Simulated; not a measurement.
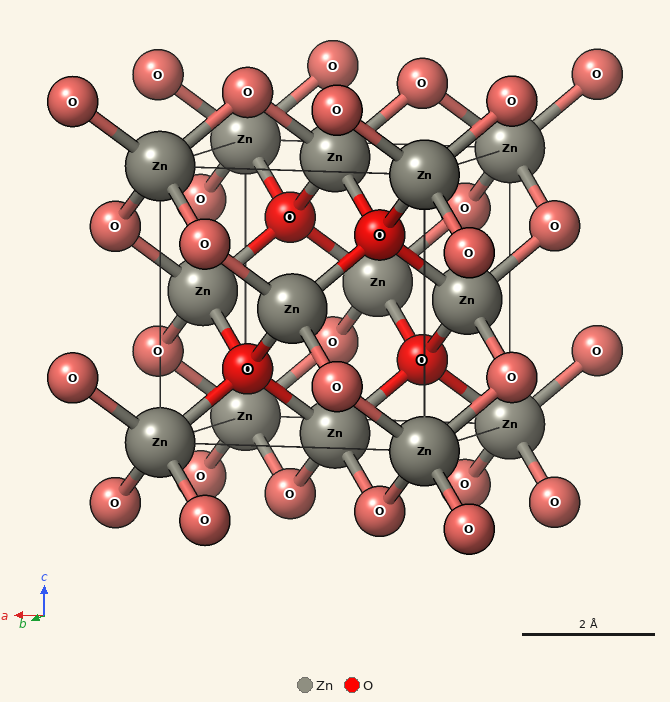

Fig. 1: The input geometry (ball-and-stick view of the cell 4 times as large as that of the calculation, set on its symmetry axes, seen at an oblique angle; neighbours outside the cell are drawn fainter).

## Run report: ZnO, geometry relaxation

The run: geometry relaxation of ZnO (2 atoms in the cell). Method and program: DFT, PBE-sol, plane waves, PAW.

The structure derives from a Materials Project entry.

The input
```yaml
crystal:
  lattice:
    - [0.0, 2.1074476965, 2.1074476965]
    - [2.1074476965, 0.0, 2.1074476965]
    - [2.1074476965, 2.1074476965, 0.0]
  atoms:
    - { symbol: Zn, position: [0.0, 0.0, 0.0] }
    - { symbol: O, position: [0.75, 0.75, 0.75] }
basis:
  ecutwfc: 420
kpoints:
  mp_grid: { grid: [14, 14, 14] }
hamiltonian:
  xc: PBE-sol
scf:
  occupations: { method: gaussian, width: 0.02 }
  max_iter: 60
output:
  forces: true
  eigenvalues: true
  stress: true
relax:
  adjacent_minimum: "off"
  f_tol: 0.008
  max_steps: 50
  cell: { stress_tol: 0.08, p_target: 60.0 }
```

Run as:
```bash
dft run input.yaml --threads 1 --pin off --max-ram 1331MiB --backend cpu --events-out ev --progress --plain --runs-dir out
```

The program's output
```
Error: YAML parse error: error: line 14 column 7: hamiltonian.xc: unknown variant `PBE-sol`, expected one of `lda`, `lda-pw`, `pw92`, `pbe`, `pbesol`, `rpbe`, `revpbe`, `blyp`, `pbe0`, `revpbe0`, `b3lyp`, `b3lyp5`, `hse06`, `wpbeh`, `hiss`, `lc_wpbe`, `cam_b3lyp`, `hf`, `r2scan`, `r2scanh`, `r2scan0`, `r2scan50`
  --> <input>:14:7
   |
12 |   mp_grid: { grid: [14, 14, 14] }
13 | hamiltonian:
14 |   xc: PBE-sol
   |       ^ hamiltonian.xc: unknown variant `PBE-sol`, expected one of `lda`, `lda-pw`, `pw92`, `pbe`, `pbesol`, `rpbe`, `revpbe`, `blyp`, `pbe0`, `revpbe0`, `b3lyp`, `b3lyp5`, `hse06`, `wpbeh`, `hiss`, `lc_wpbe`, `cam_b3lyp`, `hf`, `r2scan`, `r2scanh`, `r2scan0`, `r2scan50`
15 | scf:
16 |   occupations: { method: gaussian, width: 0.02 }
   |
```

Outcome

- outcome: refused by the program
- space group (tolerance 0.01 Å): F-43m (216)
- hardware: 1 CPU thread, shared host

A setting was made wrong on purpose: an unknown functional (`hamiltonian.xc`). The program refused the input: “YAML parse error: error: line 14 column 7: hamiltonian.xc: unknown variant `PBE-sol`, expected one of `lda`, `lda-pw`, `pw92`, `pbe`, `pbesol`, `rpbe`, `revpbe`, `blyp`, `pbe0`, `revpbe0`, `b3lyp`, `b3lyp5`, `hse06`, `wpbeh`, `hiss`, `lc_wpbe`, `cam_b3lyp`, `hf`, `r2scan`, `r2scanh`, `r2scan0`, `r2scan50` …”

Run time: the run behind this (2 atoms in its input) lasted 0.01 s of wall time on one thread (processor not recorded). The program was a development build.
